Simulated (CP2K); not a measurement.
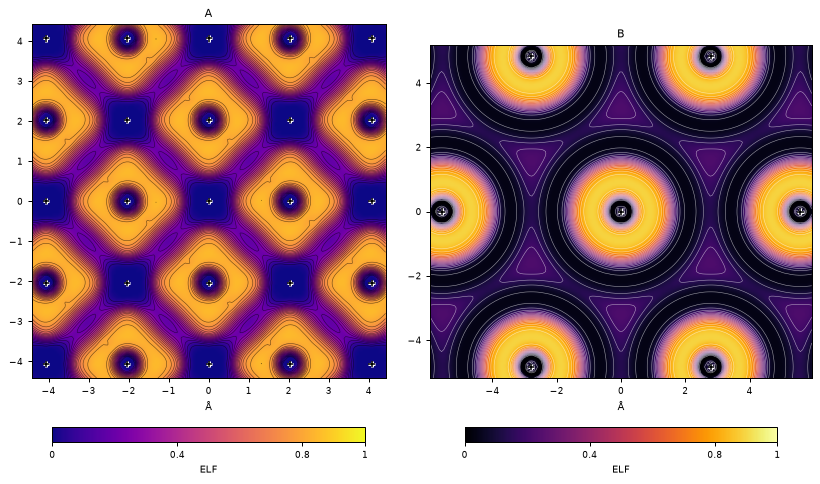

The ELF of 2 systems, each on a plane through atoms (crosses mark nuclei in the plane).

The calculation used Kohn-Sham DFT of a periodic cell, RPBE, GTH-PBE with UZH-TZVP basis in CP2K.

System 1: Cs, the (111) plane of the conventional cell. Space group Fm-3m; a cell that goes back to a database of computed crystals (as listed there, or changed since), not necessarily the ambient phase.

```
Cs
1.0
     5.58379    3.22380   -4.55915
     0.00000    6.44761    4.55915
     5.58379   -3.22380    4.55915
Cs
4
Cartesian
  0.0000 0.0000 0.0000
  2.7919 1.6119 4.5591
  2.7919 4.8357 0.0000
  5.5838 0.0000 0.0000
```

System 2: AlN, the (100) plane of the conventional cell. Space group Fm-3m; a cell that goes back to a database of computed crystals (as listed there, or changed since), not necessarily the ambient phase.

Q: Match each panel to its system.

A: Panel A is system 2, AlN: the plane holds Al and N. Al–N (2.03 Å): the ELF peaks at about 0.85 in the valence shell of N, 0.7 Å from its nucleus, and is about 0.80 at the midpoint. Panel B is system 1, Cs: the plane holds Cs. Cs–Cs (5.58 Å): the ELF is about 0.15 at the midpoint; no shared electron pair shows on this line.

Of two timed runs behind this (RPBE single point), the shorter took 24 s of wall time and the longer 98 s, on one thread of Intel Xeon Platinum 8259CL (Skylake/Cascade Lake) or Intel Xeon Platinum 8488C (Sapphire Rapids). Launch command of the longer: `OMP_NUM_THREADS=1 cp2k.psmp -i aln_scf.inp -o aln_scf.out`. The hosts were shared, so the times are rough.
